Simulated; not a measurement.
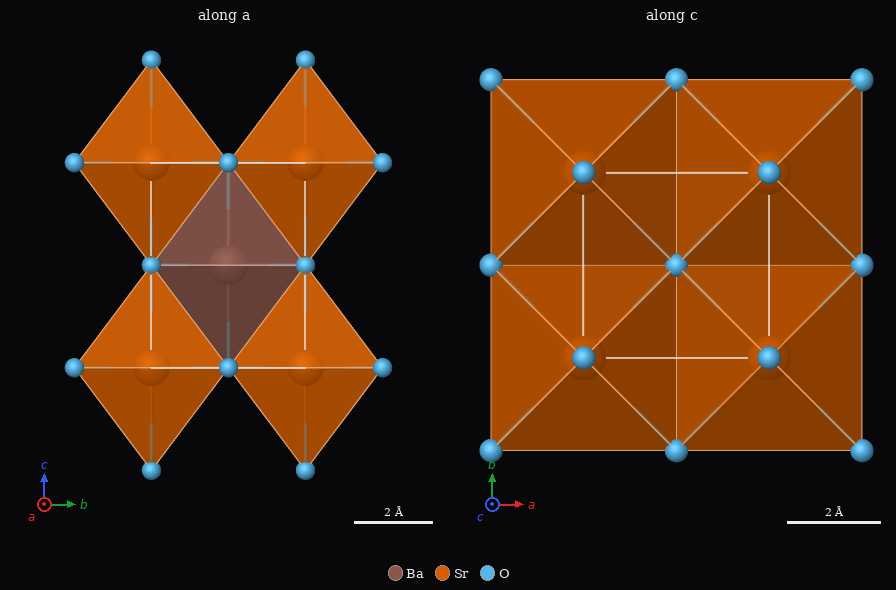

Structure drawing (polyhedral), viewed along the a axis and along the c axis. The parallelepiped is the conventional unit cell. Some atoms of the next cells are drawn as well.

BaSrO2, space group P4/mmm (No. 123), a = 3.99 Å, b = 3.99 Å, c = 5.31 Å, α = 90.00°, β = 90.00°, γ = 90.00°.

Results below were computed with an electronic-structure code, DFT PBE, scalar-relativistic, plane waves, PAW; the settings were plane waves up to 420 eV, an 8×8×6 k-point grid, Gaussian smearing of 0.02 eV, no spin polarisation.

Is it conducting or gapped at this level?

A semiconductor at this level, with a gap of 2.29 eV on the k-mesh (the true edges may lie between mesh points, so the gap can be somewhat smaller).

Which way would the volume go on relaxing?

The computed pressure is -3.9 GPa (stretched: it would shrink). The stress isn't hydrostatic: its largest component is 5.1 GPa in size.

Origin of the cell: a structure listed in the Materials Project. The cell was then strained or its atoms displaced on purpose. The program was used for an electronic-structure calculation on it.

Timing: the PBE single point behind this (4 atoms in its input) took 15 s (wall time) on one thread (processor not recorded). Command: `dft run input.yaml --threads 1 --pin off --max-ram 1331MiB --backend cpu --events-out ev --progress --plain --runs-dir out`. The program was a development build.
